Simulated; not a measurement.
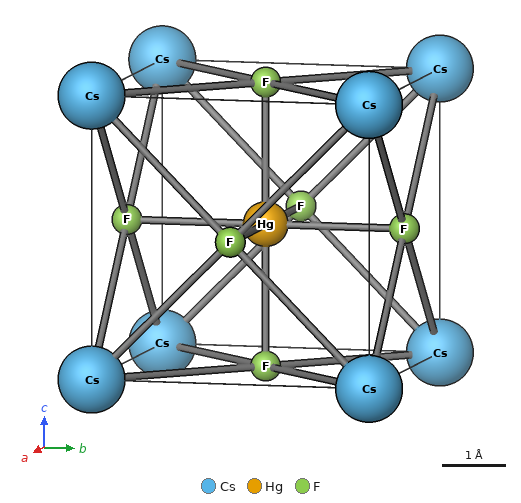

The image is a ball-and-stick drawing of a crystal, viewed slightly off an axis. The parallelepiped is the conventional unit cell. Cell: a = 4.61 Å, b = 4.61 Å, c = 4.61 Å, α = 90.00°, β = 90.00°, γ = 90.00°.

The picture shows a structure as deposited in the Crystallography Open Database, scaled to 102.8 % of the listed volume; the geometry isn't optimised. A calculation with the program used it as input.

What can be read from this drawing?

The material is CsHgF$_{3}$. The lattice is primitive cubic and the space group Pm-3m (No. 221). In terms of structure types, this is cubic perovskite. Counting shared atoms by their share gives 1 Cs, 1 Hg, 3 F, or 5 atoms. Each Cs has twelve F in a cuboctahedral arrangement at about 3.3 Å. Hg bonds to six F in an octahedral arrangement at about 2.3 Å. About every F there are four Cs and two Hg in a distorted octahedral arrangement (about 3.3 Å to Cs, 2.3 Å to Hg). The bonds build a three-dimensional framework.

Method used: DFT, PAW plane waves, PBE. It ran with E_cut = 420 eV, Brillouin-zone sampling on a 6×6×6 mesh, cold smearing of 0.094 eV, no spin polarisation.

What is the electronic character?

A semiconductor at this level, with a gap of 0.67 eV on the k-mesh.

What charge does Bader's analysis assign to each element?

Cs +0.91 e; Hg +1.24 e; F -0.72 e.

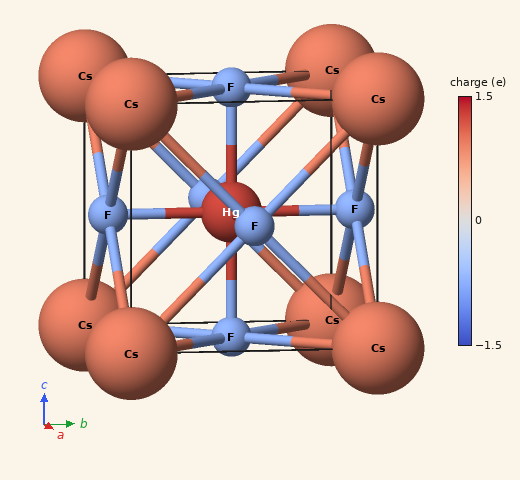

The atoms coloured by those charges. The run's cell of 5 atoms is drawn.

Can this geometry be taken as optimised?

No. All forces vanish to within 0.01 eV/Å. The pressure is 1.9 GPa, so the cell would expand.

The run behind this (5 atoms in its input) took 37 s of wall time on one thread (processor not recorded). The program was a development build.
